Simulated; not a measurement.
System ZrGeTe (space group P4/nmm, No. 129); source of the atomic positions: the geometry relaxed with the program, DFT PBE, scalar-relativistic, plane waves, PAW.

```
Zr Ge Te
1.0
     3.80394    0.00000    0.00000
     0.00000    3.80394    0.00000
     0.00000    0.00000    9.47510
Zr Ge Te
2 2 2
Direct
  0.00000 0.50000 0.22855
  0.50000 0.00000 0.77145
  0.00000 0.00000 0.00000
  0.50000 0.50000 0.00000
  0.00000 0.50000 0.63981
  0.50000 0.00000 0.36019
```

Bonds are taken as Ge–Ge below 3 Å, Ge–Zr below 3.2 Å and Te–Zr below 3.3 Å; no other contact counts. The graph is simplified in the usual way: terminal and isolated atoms are pruned, two-connected atoms become edges.

Derive the underlying net.

The result is a trinodal (4,8,8)-connected, two-periodic (layers) net: Te is a 4-connected node; Zr is an 8-connected node; Ge is an 8-connected node, in the ratio 1:1:1. The layers lie parallel to (001).

| node | links | point symbol | coordination sequence |
| --- | --- | --- | --- |
| Te | 4 | 4⁴·5² | 4 20 33 60 60 |
| Zr | 8 | 3⁴·4¹⁴·5⁸·6² | 8 20 41 48 60 |
| Ge | 8 | 3⁸·4¹⁰·5⁸·6² | 8 28 36 48 60 |

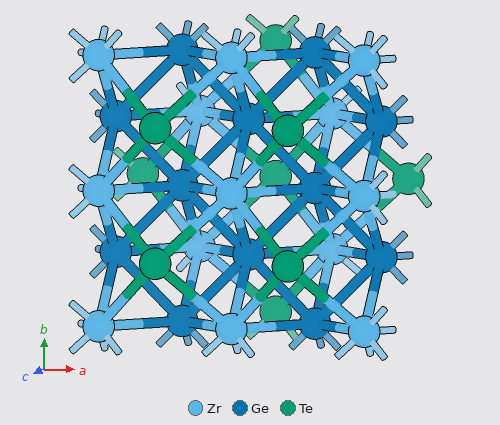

Nodes are coloured by topological kind. One layer is drawn. Short stubs are edges that leave the cut-out.

Time and hardware: the PBE cell relaxation behind this (6 atoms in its input) needed 8.2 min (wall time) on one thread of Arm Neoverse V1. Launch command: `dft run input.yaml --threads 1 --pin off --max-ram 2560MiB --backend cpu --events-out ev --progress --plain --runs-dir out`. The host was shared, so the time is rough. The program was a development build.
